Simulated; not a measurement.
A series of calculations on Ti$_{2}$AlC

**1. Relaxation**

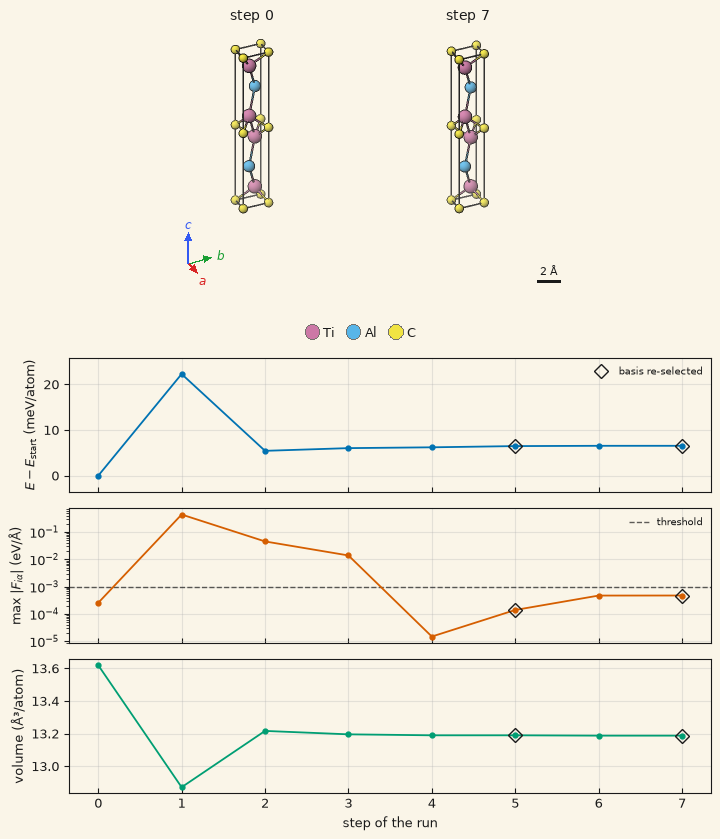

First and last geometry of a relaxation of crystalline Ti2AlC (set up in P6_3/mmc), with the history of the run. The picture is a ball-and-stick view of the cell of the calculation, seen slightly off an axis.

Case: relaxed at 5 GPa.

All numbers below come from DFT PBEsol, scalar-relativistic, plane waves, PAW. Set-up: plane-wave cutoff 420 eV; k-point mesh 12 × 12 × 4; occupations fermi dirac; smearing width 0.15 eV; target pressure 5 GPa; no spin polarisation; cell and atoms relaxed; force threshold 0.001 eV/Å; at most 60 steps.

### Did the run converge, and what did it change?

It converged. The largest moves relative to the cell, 0.014 Å, are those of Ti atoms. C and Al stay in place. Cell: a = b 3.036 → 3.005 Å (−1.0 %), c 13.649 → 13.491 Å (−1.2 %). Volume −3.2 %. Some distances before and after: Al–Ti 2.870 → 2.827 Å, Al–Al 3.036 → 3.005 Å, Ti–Ti 3.036 → 3.005 Å, C–Ti 2.091 → 2.076 Å. The space group stays P6_3/mmc (No. 194). The energy rises by 6.6 meV per atom in 5 accepted moves (7 points after the start). With the target pressure of 5 GPa, the enthalpy E + pV changes by −6.9 meV per atom. Largest force component: 0.00026 eV/Å at the start, 0.00048 eV/Å at the end. The pressure goes from 0.00 to 5.00 GPa. The SCF was repeated twice at an unchanged geometry on a basis and grid sized afresh for the cell, which shifted the energy by 0.3 meV per atom at most. The run took 37 s on 2 threads of Intel(R) Xeon(R) 6975P-C (Granite Rapids), with other jobs on the host, peak memory 0.56 GiB.

**2. Relaxation**

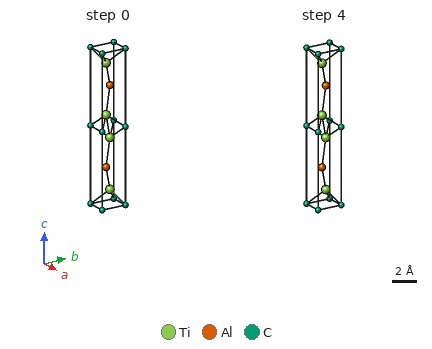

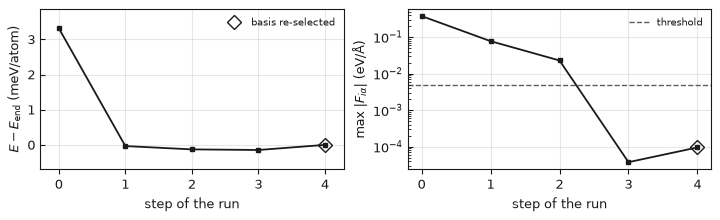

First and last geometry of a relaxation of crystalline Ti$_{2}$AlC (set up in P6_3/mmc), with the history of the run. A ball-and-stick model of the cell of the calculation, seen slightly off an axis.

All numbers below come from an electronic-structure code, DFT PBEsol, scalar-relativistic, plane waves, PAW.

Input file:
```yaml
crystal:
  lattice:
    - [3.0574483753, 0.0, 0.0]
    - [-1.5287241876, 2.6478279638, 0.0]
    - [0.0, 0.0, 13.68598019]
  atoms:
    - { symbol: Ti, position: [0.33333333, 0.66666667, 0.08401311] }
    - { symbol: Ti, position: [0.66666667, 0.33333333, 0.58401311] }
    - { symbol: Ti, position: [0.66666667, 0.33333333, 0.91598689] }
    - { symbol: Ti, position: [0.33333333, 0.66666667, 0.41598689] }
    - { symbol: Al, position: [0.33333333, 0.66666667, 0.75] }
    - { symbol: Al, position: [0.66666667, 0.33333333, 0.25] }
    - { symbol: C, position: [0.0, 0.0, 0.0] }
    - { symbol: C, position: [0.0, 0.0, 0.5] }
basis:
  ecutwfc: 420
kpoints:
  mp_grid: { grid: [12, 12, 4] }
hamiltonian:
  xc: pbesol
scf:
  occupations: { method: gaussian, width: 0.1 }
output:
  forces: true
  stress: true
  eigenvalues: true
  write_density: true
  write_potential: true
  elf: true
  volumetric_format: npy
relax:
  adjacent_minimum: "off"
  f_tol: 0.005
  max_steps: 80
  cell: { stress_tol: 0.05 }
```

Run as
```bash
dft run input.yaml --threads 2 --pin off --max-ram 6144MiB --backend cpu --events-out ev --progress --plain --runs-dir out
```

What do the curves and the structures tell?

It converged. The largest moves relative to the cell, 0.010 Å, are those of Ti1, Ti2, Ti3 and Ti4. Ti1 goes along −c. Al and C stay in place. The drawn cell changes as follows: a = b 3.057 → 3.038 Å (−0.6 %), c 13.686 → 13.636 Å (−0.4 %); the volume changes by −1.6 %. Among the contacts that change: Ti1–Ti3 2.899 → 2.870 Å, Al5–Al5 3.057 → 3.038 Å, Ti1–Ti1 3.057 → 3.038 Å, Ti1–C7 2.107 → 2.089 Å. The space group stays P6_3/mmc (No. 194). After 3 accepted moves (4 points after the start) the energy has fallen by 3.3 meV per atom. The largest force component goes from 0.38 to under 0.0001 eV/Å. The pressure goes from −3.27 to −0.02 GPa. The SCF was repeated once at an unchanged geometry on a basis and grid sized afresh for the cell, which shifted the energy by 0.1 meV per atom at most. The run took 24 s on 2 threads of Intel(R) Xeon(R) 6975P-C (Granite Rapids), on a shared host, peak memory 0.56 GiB.

**3. Scan**

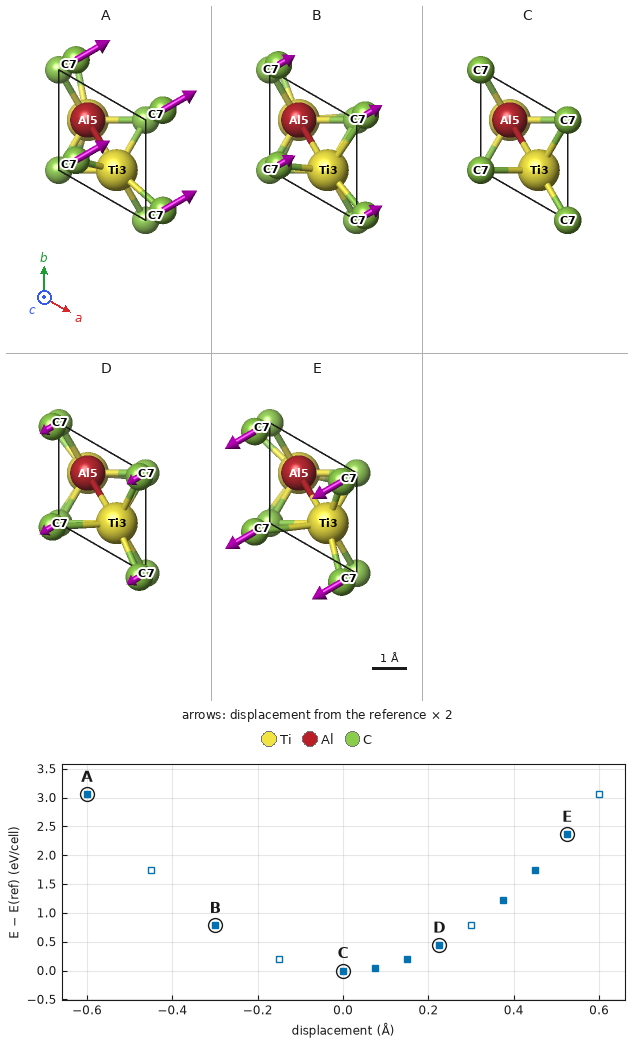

Energy scan for crystalline Ti2AlC (P6_3/mmc), in which a C atom (one in each cell of 8 atoms) is moved towards the nearest copy of atom 7 (C) at 3.038 Å, all else fixed. The lettered frames are marked on the plot. Hollow markers are points alike by symmetry, not computed again. Style: ball-and-stick. Shown: the cell of the calculation, along the c axis. Purple arrows: displacements from the reference.

Method: DFT PBEsol, scalar-relativistic, plane waves, PAW. Settings: plane-wave cutoff 420 eV; k-point mesh 18 × 18 × 4; occupations gaussian; smearing width 0.15 eV; no spin polarisation. Energies (free energies at the smearing named) are counted from the relaxed crystal.

What does the scan show?

Of the computed points the lowest is at the displacement 0.00 Å, 0.00 eV/cell. The end points stand at 3.06 eV/cell (−0.60 Å) and 3.06 eV/cell (0.60 Å). A fit over the points gives a curvature at zero of about 17 eV/Å². The well is symmetric. At the highest point the shortest interatomic distance is 1.70 Å, against 2.09 Å in the reference. The distortion takes the space group from P6_3/mmc to C2.

The computed points:

```
displacement (Å)  E − E(ref) (eV/cell)
          −0.600                  3.06
          −0.450                  1.75
          −0.300                  0.78
          −0.150                  0.20
           0.000                  0.00
           0.075                  0.05
           0.150                  0.20
           0.225                  0.44
           0.300                  0.78
           0.375                  1.22
           0.450                  1.75
           0.525                  2.36
           0.600                  3.06
```

Points that are alike by symmetry were computed once.

**4. Scan**

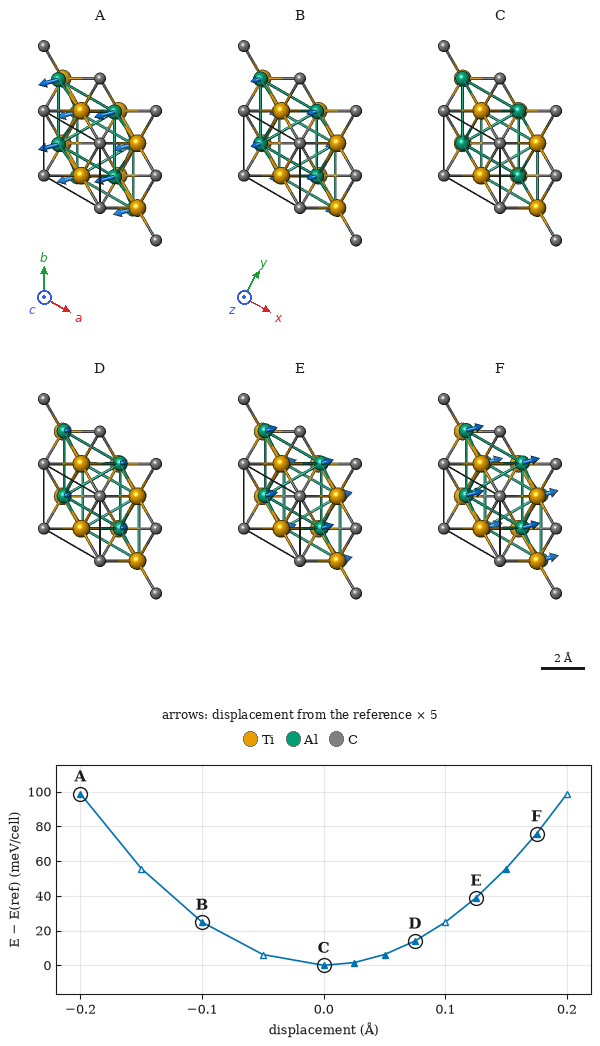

Energy scan for a crystal of Ti₂AlC (P6_3/mmc), in which the whole Al sublattice is shifted rigidly, along Cartesian [1 1 0], all else fixed. The lettered frames are marked on the plot. Hollow markers are points alike by symmetry, not computed again. A ball-and-stick model of the cell of the calculation, repeated 2 × 2 × 1 with one cell outlined, seen along the c axis. Blue arrows: displacements from the reference.

Computed with DFT PBEsol, scalar-relativistic, plane waves, PAW. Set-up: plane-wave cutoff 420 eV; k-point mesh 18 × 18 × 4; occupations gaussian; smearing width 0.15 eV; no spin polarisation. Energies (free energies at the smearing named) are counted from the relaxed crystal.

Q: Read off the main features of the energy profile.

A: The lowest computed point lies at the displacement 0.00 Å (0.0 meV/cell). A fit over the points gives a curvature at zero of about 5 eV/Å² per cell. The well is symmetric. The distortion takes the space group from P6_3/mmc to Pm.

The computed points:

| displacement (Å) | E − E(ref) (meV/cell) |
| --- | --- |
| −0.200 | 98.8 |
| −0.150 | 55.8 |
| −0.100 | 24.9 |
| −0.050 | 6.2 |
| 0.000 | 0.0 |
| 0.025 | 1.6 |
| 0.050 | 6.2 |
| 0.075 | 14.0 |
| 0.100 | 24.9 |
| 0.125 | 38.8 |
| 0.150 | 55.8 |
| 0.175 | 75.8 |
| 0.200 | 98.8 |

Points that are alike by symmetry were computed once.
